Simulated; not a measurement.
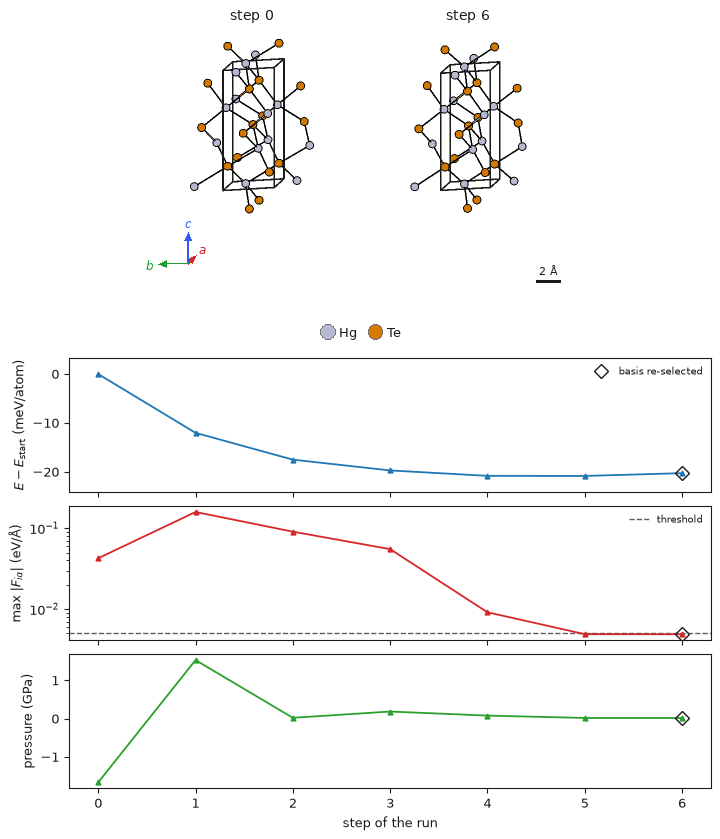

First and last geometry of a relaxation of a crystal of HgTe (set up in P3_221), with the history of the run. Style: ball-and-stick. Shown: the cell of the calculation, from a free direction.

Level of theory: DFT PBEsol, scalar-relativistic, plane waves, PAW. Settings: plane-wave cutoff 420 eV; k-point mesh 6 × 6 × 4; occupations gaussian; smearing width 0.02 eV; no spin polarisation; cell and atoms relaxed; force threshold 0.005 eV/Å; at most 80 steps.

Read the history and describe the run.

Answer. It converged. After 5 accepted moves (6 points after the start) the energy has fallen by 20.3 meV per atom. The largest force component goes from 0.043 to 0.0049 eV/Å. The pressure goes from −1.66 to 0.02 GPa. At 1 point the geometry stayed and the basis and grid were re-selected for the new cell (energy shift of 0.6 meV per atom at most each time). The largest moves relative to the cell, 0.20 Å, are those of Hg atoms. Largest moves by element: Hg 0.20 Å, Te 0.12 Å. Cell: a = b 4.663 → 4.511 Å (−3.3 %), c 10.408 → 10.161 Å (−2.4 %). Volume −8.6 %. Some distances before and after: Hg–Te 3.343 → 3.095 Å, Hg–Te 2.716 → 2.736 Å. Among the angles between lasting bonds that change: Te–Hg–Te 169.2° → 163.8°, Te–Hg–Te 103.2° → 105.6°, Hg–Te–Hg 104.2° → 106.4°. The space group stays P3_221 (No. 154).

```json
{"step": "0", "E − E(0), meV/atom": "0.00", "largest force component, eV/Å": "0.0426", "pressure, GPa": "-1.66", "volume, Å³/atom": "32.664", "note": ""}
{"step": "1", "E − E(0), meV/atom": "-12.02", "largest force component, eV/Å": "0.1592", "pressure, GPa": "1.53", "volume, Å³/atom": "29.200", "note": ""}
{"step": "2", "E − E(0), meV/atom": "-17.49", "largest force component, eV/Å": "0.0908", "pressure, GPa": "0.02", "volume, Å³/atom": "30.167", "note": ""}
{"step": "3", "E − E(0), meV/atom": "-19.70", "largest force component, eV/Å": "0.0552", "pressure, GPa": "0.19", "volume, Å³/atom": "29.880", "note": ""}
{"step": "4", "E − E(0), meV/atom": "-20.80", "largest force component, eV/Å": "0.0091", "pressure, GPa": "0.08", "volume, Å³/atom": "29.745", "note": ""}
{"step": "5", "E − E(0), meV/atom": "-20.83", "largest force component, eV/Å": "0.0049", "pressure, GPa": "0.02", "volume, Å³/atom": "29.846", "note": ""}
{"step": "6", "E − E(0), meV/atom": "-20.26", "largest force component, eV/Å": "0.0049", "pressure, GPa": "0.02", "volume, Å³/atom": "29.846", "note": "same geometry, new basis"}
```

Run time: a run of the PBEsol cell relaxation behind this (6 atoms in its input) took 2 min on one thread of Intel Xeon 6975P-C (Granite Rapids), with a peak memory of 0.57 GiB. Launch command: `dft run input.yaml --threads 1 --pin off --max-ram 2560MiB --backend cpu --events-out ev --progress --plain --runs-dir out`. The host was shared with other jobs. The program was a development build.
